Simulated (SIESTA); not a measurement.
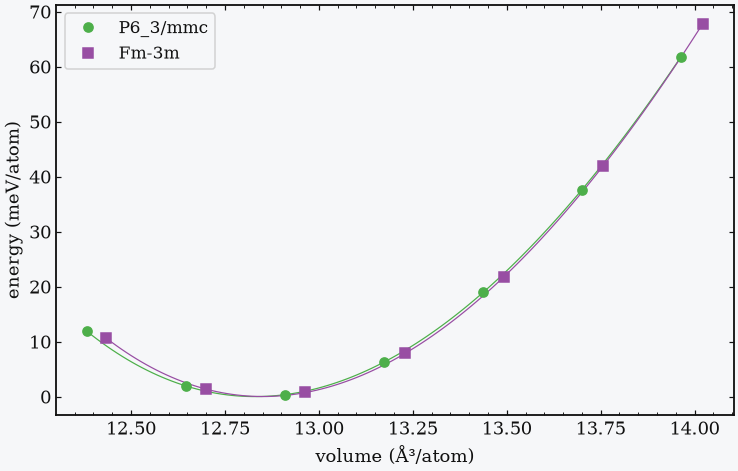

Plotted: energy against volume, with one curve for each structure, for ZrC. Each energy curve has its own zero, so the curves don't rank the structures.

How it was computed, with SIESTA 5.4.2: DFT in numerical atomic orbitals with pseudopotentials, no spin polarisation; energies at scaled volumes of the given cell, shape and fractions fixed, counted from the fit's minimum, third-order Birch-Murnaghan fit. Level: PBEsol.

occupations Fermi–Dirac; smearing width 0.05 eV; potentials PseudoDojo 0.4 standard, converted to PSML, two zetas on semicore shells.

Settings that differ: P6_3/mmc: k mesh 9×9×5; Fm-3m: k mesh 10×10×10.

The numbers behind the figure:

P6_3/mmc:
```json
{"volume (Å³/atom)": "12.38", "energy (meV/atom)": "11.84"}
{"volume (Å³/atom)": "12.65", "energy (meV/atom)": "1.93"}
{"volume (Å³/atom)": "12.91", "energy (meV/atom)": "0.34"}
{"volume (Å³/atom)": "13.17", "energy (meV/atom)": "6.28"}
{"volume (Å³/atom)": "13.44", "energy (meV/atom)": "18.93"}
{"volume (Å³/atom)": "13.70", "energy (meV/atom)": "37.63"}
{"volume (Å³/atom)": "13.96", "energy (meV/atom)": "61.79"}
```

Fm-3m:
```json
{"volume (Å³/atom)": "12.43", "energy (meV/atom)": "10.62"}
{"volume (Å³/atom)": "12.70", "energy (meV/atom)": "1.30"}
{"volume (Å³/atom)": "12.96", "energy (meV/atom)": "0.75"}
{"volume (Å³/atom)": "13.23", "energy (meV/atom)": "7.83"}
{"volume (Å³/atom)": "13.49", "energy (meV/atom)": "21.75"}
{"volume (Å³/atom)": "13.76", "energy (meV/atom)": "41.97"}
{"volume (Å³/atom)": "14.02", "energy (meV/atom)": "67.80"}
```

Caveats: mulliken charges mean little with such far-reaching orbitals; the atomic fractions, and in a volume scan the shape, are frozen while scaling, which makes layered, chain and framework solids too stiff.

Run times: of two timed runs behind this (PBEsol equation of state; inputs of 2 to 4 atoms), the shorter took 11 min of wall time and the longer 16 min, on one thread of Arm Neoverse V1 or Intel Xeon Platinum 8375C (Ice Lake). The hosts were shared with other jobs, which can slow a run.
